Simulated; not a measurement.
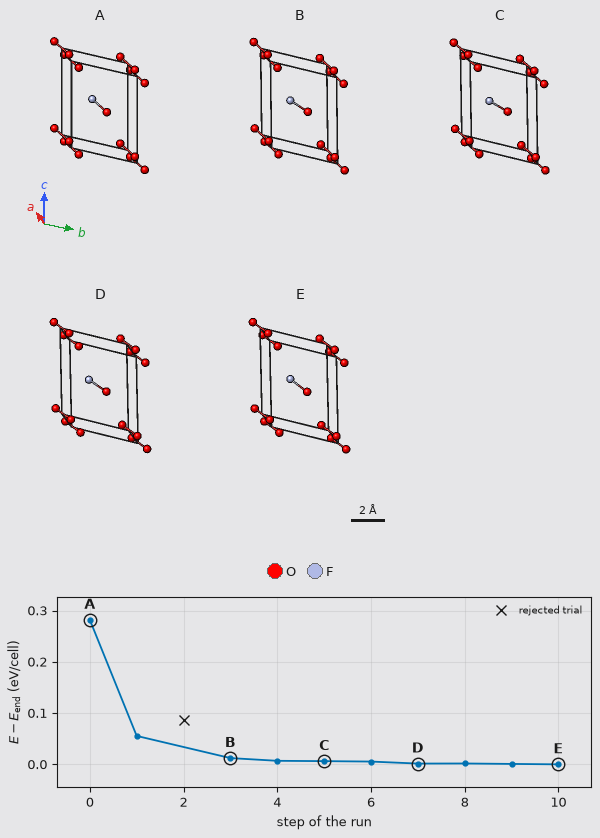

Frames of a relaxation of crystalline O$_{3}$F (set up in Pm), marked on the history of the run. The picture is a ball-and-stick view of the cell of the calculation, seen from a free direction.

Case: 1 of 4 O sites taken by F, cell and atoms relaxed.

Theory: DFT PBE+D3(BJ), scalar-relativistic, plane waves, PAW.

Input
```yaml
crystal:
  lattice:
    - [3.4850103078, 0.0, 0.0]
    - [0.0, 2.0120716394, -3.8082608325]
    - [0.0, 4.0241432787, 3.8082608325]
  atoms:
    - { symbol: O, position: [0.0, 0.8886625491, 0.0556687255], spin: 0.61 }
    - { symbol: F, position: [0.5, 0.3886625491, 0.5556687255] }
    - { symbol: O, position: [0.0, 0.1113374509, 0.9443312745], spin: 0.61 }
    - { symbol: O, position: [0.5, 0.6113374509, 0.4443312745], spin: 0.61 }
basis:
  ecutwfc: 420
kpoints:
  mp_grid: { grid: [8, 8, 6] }
hamiltonian:
  xc: pbe
  dispersion: d3bj
scf:
  occupations: { method: gaussian, width: 0.02 }
output:
  forces: true
  stress: true
  eigenvalues: true
  populations: true
magnetization:
  spin_polarized: true
relax:
  adjacent_minimum: "off"
  f_tol: 0.015
  max_steps: 60
  cell: { stress_tol: 0.15 }
```

Run as
```bash
dft run input.yaml --threads 1 --pin off --max-ram 2560MiB --backend cpu --events-out ev --progress --plain --runs-dir out
```

### Describe the path.

The run was cut off at its time limit before the relaxation converged, so the last structure is only a point on the way. After 9 accepted moves (10 points after the start) the energy has fallen by 0.282 eV per cell of the calculation. The largest force component goes from 4.3 to 0.16 eV/Å. Pressure: 1.01 GPa at the start and −0.15 GPa at the end. The line search rejected the trial step at point 2 of the run, counted from 0. F2 moves most relative to the cell: 0.082 Å roughly along [0 −3 −1]. By element the largest moves are F 0.082 Å, O 0.079 Å. Cell: a 3.485 → 3.419 Å (−1.9 %), b 4.307 → 4.376 Å (+1.6 %), c 5.540 → 5.523 Å (−0.3 %), α 105.6° → 107.6°. Volume −1.7 %. Near-neighbour distances that change, for instance: F2–O4 1.272 → 1.371 Å, O1–O3 1.272 → 1.213 Å. The space group stays Pm (No. 6). Cost: 7.9 min on 1 thread of AMD EPYC 7R43 64-Core Processor (Zen 3), with other jobs on the host, peak memory 0.7 GiB. From step 0 to 3: F2 moves most (0.11 Å), volume −0.5 %, energy −0.270 eV per cell of the calculation. From step 3 to 5: F2 moves most (0.05 Å), volume −0.5 %, energy −6.0 meV per cell of the calculation. From step 5 to 7: O4 moves most (0.09 Å), volume −0.8 %, energy −4.8 meV per cell of the calculation. From step 7 to 10: F2 moves most (0.10 Å), energy −1.5 meV per cell of the calculation.

```csv
step,"E − E(0), meV/atom","largest force component, eV/Å","pressure, GPa","volume, Å³/atom",note
0,0.00,4.3451,1.01,20.028,
1,-56.58,1.6519,0.44,19.907,
2,-48.88,2.7181,-2.75,19.977,rejected
3,-67.39,0.4917,-0.05,19.932,
4,-68.72,0.0739,0.04,19.858,
5,-68.88,0.1784,0.15,19.837,
6,-69.09,0.1780,0.09,19.826,
7,-70.07,0.2806,-0.17,19.677,
8,-70.02,0.1343,-0.05,19.718,
9,-70.24,0.0816,-0.04,19.716,
10,-70.45,0.1551,-0.15,19.689,
```
